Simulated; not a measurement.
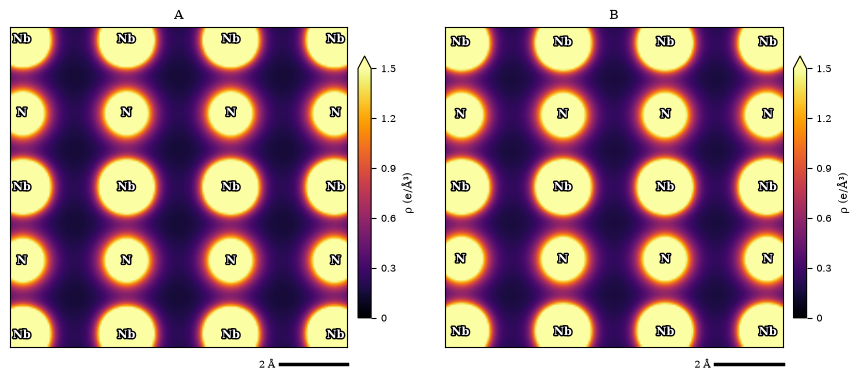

NbN. The valence pseudo-density of two cells that differ in size, on the (11̄0) plane of each (indices in the axes of the calculation cell), at one length scale and on one colour scale: A has 10.6 Å³ an atom and B 9.9.

These are results of an electronic-structure code, DFT, PBE, PAW with the program's default frozen-core files, scalar-relativistic, not measurements.

The density is the valence pseudo-density of a PAW calculation; it isn't the true density close to the nuclei.

The larger cell:

```cif
data_structure
_symmetry_space_group_name_H-M 'P 1'
_symmetry_Int_Tables_number 1
_cell_length_a 3.1035
_cell_length_b 3.1035
_cell_length_c 3.1035
_cell_angle_alpha 60.000
_cell_angle_beta 60.000
_cell_angle_gamma 60.000
_cell_volume 21.14
loop_
_atom_site_label
_atom_site_type_symbol
_atom_site_fract_x
_atom_site_fract_y
_atom_site_fract_z
_atom_site_occupancy
Nb1 Nb 0.50000 0.50000 0.50000 1
N1 N 0.00000 0.00000 0.00000 1
```

The smaller cell: a = 3.041 Å, b = 3.041 Å, c = 3.041 Å, α = 60.00°, β = 60.00°, γ = 60.00°.

> What changes from the larger cell to the smaller?

From the larger cell to the smaller, the shortest Nb–N contact goes from 2.19 to 2.15 Å, and the density at its midpoint from 0.55 to 0.61 e/Å³; the pressure goes from 7 to 31 GPa.

Cost: of two timed runs behind this (inputs of 2 atoms), the shorter needed 4.1 s of wall time and the longer 14 s, on one thread of Arm Neoverse V1. Launch command: `dft run input.yaml --threads 1 --pin off --max-ram 2048MiB --backend cpu --events-out ev --progress --plain --runs-dir out`. The hosts were shared with other jobs. The program was a development build.
